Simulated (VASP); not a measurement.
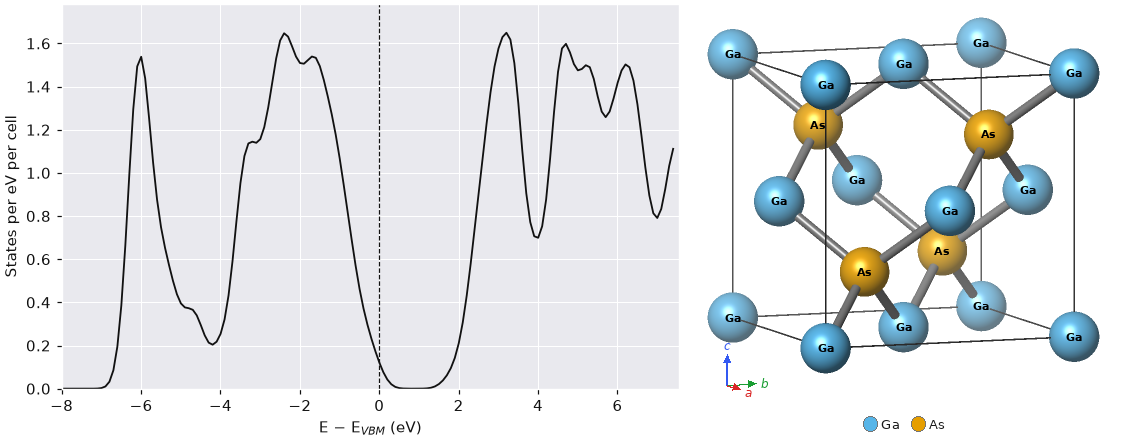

Density of states, beside the structure. Energies are counted from the top of the valence band. The DOS curve is built from the levels of the k mesh with Gaussians 0.55 eV wide, which also blur the band edges; ripples of that width can come from the mesh.

System: zincblende GaAs, space group F-43m (No. 216), 2 atoms in the primitive cell.

```cif
data_structure
_symmetry_space_group_name_H-M 'P 1'
_symmetry_Int_Tables_number 1
_cell_length_a 4.0042
_cell_length_b 4.0042
_cell_length_c 4.0042
_cell_angle_alpha 60.000
_cell_angle_beta 60.000
_cell_angle_gamma 60.000
_cell_volume 45.40
loop_
_atom_site_label
_atom_site_type_symbol
_atom_site_fract_x
_atom_site_fract_y
_atom_site_fract_z
_atom_site_occupancy
Ga1 Ga 0.00000 0.00000 0.00000 1
As1 As 0.25000 0.25000 0.25000 1
```

Method: TB-mBJ, VASP PAW PBE potentials, release 64 (Ga_d, As), no spin polarisation, no spin-orbit coupling, 10×10×10 k mesh, 520 eV cutoff (VASP).

Metal or insulator, going by the density of states?

Answer. There is a gap; over the k points computed it is 1.55 eV (direct to within 0.02 eV).

The PAW data sets were made with another functional. Spin-orbit coupling is left out, which matters for As. This is a model potential built to give gaps, with no total energy. The cell was derived from a database entry in an earlier step, so it needn't be the measured one.

The TB-mBJ band structure behind this (2 atoms in its input) took 3.4 min of wall time on one MPI rank of Intel Xeon Platinum 8488C (Sapphire Rapids). The command was `mpirun -np 1 vasp_std > vasp.out`. The host was shared with other jobs, which can slow a run.
